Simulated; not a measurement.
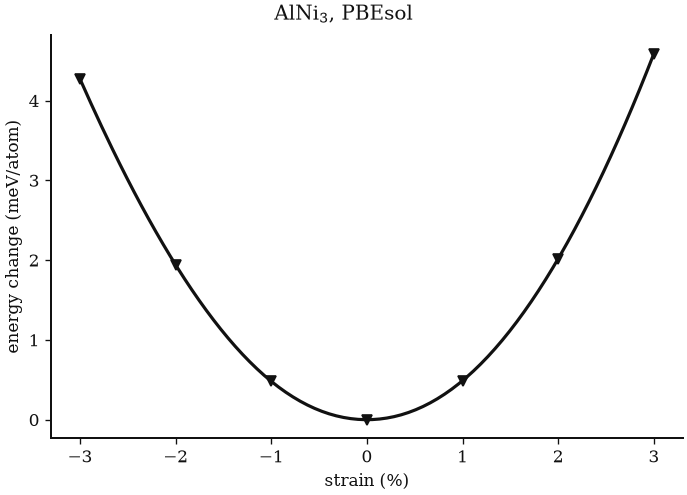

The figure shows the energy change against strain for AlNi₃, space group Pm-3m (No. 221).

Starting cell:
```
CELL_PARAMETERS angstrom
3.51909 0.00000 0.00000
0.00000 3.51909 0.00000
0.00000 0.00000 3.51909
ATOMIC_POSITIONS crystal
Al 0.00000 0.00000 0.00000
Ni 0.00000 0.50000 0.50000
Ni 0.50000 0.00000 0.50000
Ni 0.50000 0.50000 0.00000
```

How it was computed, with an electronic-structure code: energy, stress and cell of a relaxed crystal along a series of strains, atoms and what the cell freedom names relaxed within the symmetry; stress is positive in compression; plane waves with PAW datasets, Γ-centred k mesh; energies extrapolated to zero smearing. Level: PBEsol, collinear spin.

- wave cutoff: 420 eV
- k mesh: 14×14×14
- occupations: Gaussian
- smearing width: 0.1 eV
- strain kind: uniaxial along a
- cell freedom: lengths b and c free, angles held

From this curve and the settings, what does the calculation give for the volume change, c/a and stress xx at the same points?

The volume change rises from −0.58 % at strain −3 % to 0.79 % at 3 %. The c/a falls from 1.0437 at strain −3 % to 0.9604 at 3 %. The stress xx falls from 3.74 GPa at strain −3 % to −4.53 GPa at 3 %, and changes sign near 0 %.

| strain (%) | volume change (%) | c/a | stress xx (GPa) |
| --- | --- | --- | --- |
| −3 | −0.58 | 1.0437 | 3.74 |
| −2 | −0.42 | 1.0286 | 2.66 |
| −1 | −0.21 | 1.0141 | 1.37 |
| 0 | 0.00 | 1.0000 | 0.01 |
| 1 | 0.25 | 0.9864 | −1.45 |
| 2 | 0.51 | 0.9732 | −2.97 |
| 3 | 0.79 | 0.9604 | −4.53 |

Wall times with 4 atoms in the input: PBEsol single point, 15 s; PBEsol cell relaxation (6 runs), 2.1 to 2.6 min each. They ran on one thread of Intel Xeon 6975P-C (Granite Rapids). Launch command: `dft run input.yaml --threads 1 --pin off --max-ram 2560MiB --backend cpu --events-out ev --progress --plain --runs-dir out`. The times give a sense of scale, and aren't a controlled comparison. The hosts were shared, so the times are rough. The program was a development build.
